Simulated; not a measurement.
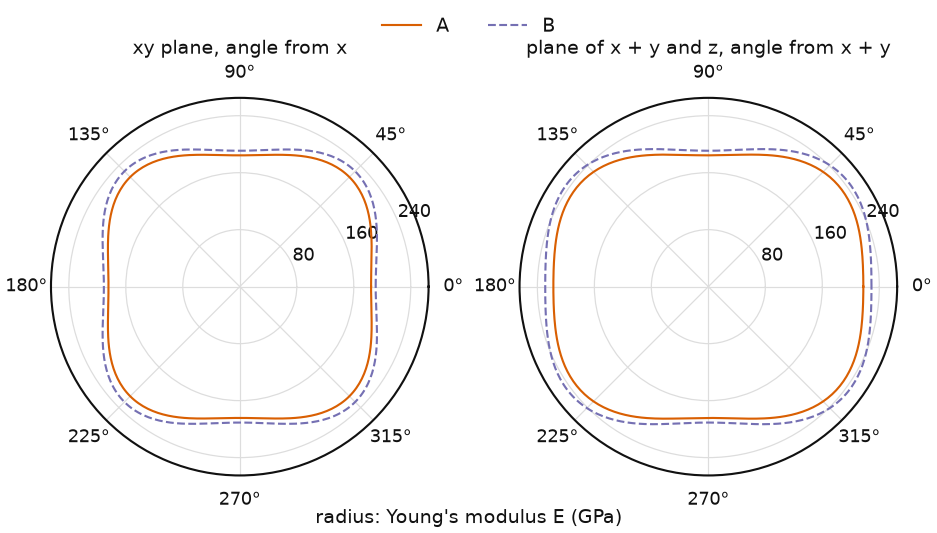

The figure compares two calculations of the directional Young's modulus. The first is for NbH₂, space group Fm-3m (No. 225).

Structure:
```yaml
crystal:
  lattice:
    - [0.00000, 2.22469, 2.22469]
    - [2.22469, 0.00000, 2.22469]
    - [2.22469, 2.22469, 0.00000]
  atoms:
    - { symbol: Nb, position: [0.00000, 0.00000, 0.00000] }
    - { symbol: H, position: [0.25000, 0.25000, 0.25000] }
    - { symbol: H, position: [0.75000, 0.75000, 0.75000] }
```

Computed with an electronic-structure code: elastic stress-strain coefficients at zero temperature from small strains of the given cell, Voigt order xx yy zz yz xz xy, Cartesian axes of the cell vectors; plane waves with PAW datasets, Γ-centred k mesh. Level: PBEsol, no spin polarisation.

wave cutoff 420 eV; k mesh 16×16×16; occupations Fermi–Dirac; smearing width 0.15 eV; ions relaxed; strain amplitude 0.005.

In the second, the cell is expanded by 3.3 % in volume, to 7.58 Å³/atom.

Q: Which of A and B is the second calculation, and what did the change do?

A: A. The bulk modulus falls from 230.2 to 202.6 GPa (−12 %), the shear modulus falls from 82.9 to 79.8 GPa (−3.7 %), the least Young's modulus over all directions falls from 190.8 to 184.3 GPa (−3.4 %) and the largest falls from 245.4 to 231.5 GPa (−5.7 %). The shift of the bulk modulus amounts to a pressure derivative K′ = −d ln K/d ln V of 3.94.

For both, limits of the calculation: metal sensitive to the k mesh.

Of two timed runs behind this (PBEsol elastic-constant; inputs of 3 atoms), the shorter took 74 s of wall time and the longer 75 s, on one thread of Arm Neoverse V1. Launch command: `dft run input.yaml --threads 1 --pin off --max-ram 3072MiB --backend cpu --events-out ev --progress --plain --runs-dir out`. The hosts were shared with other jobs. The program was a development build.
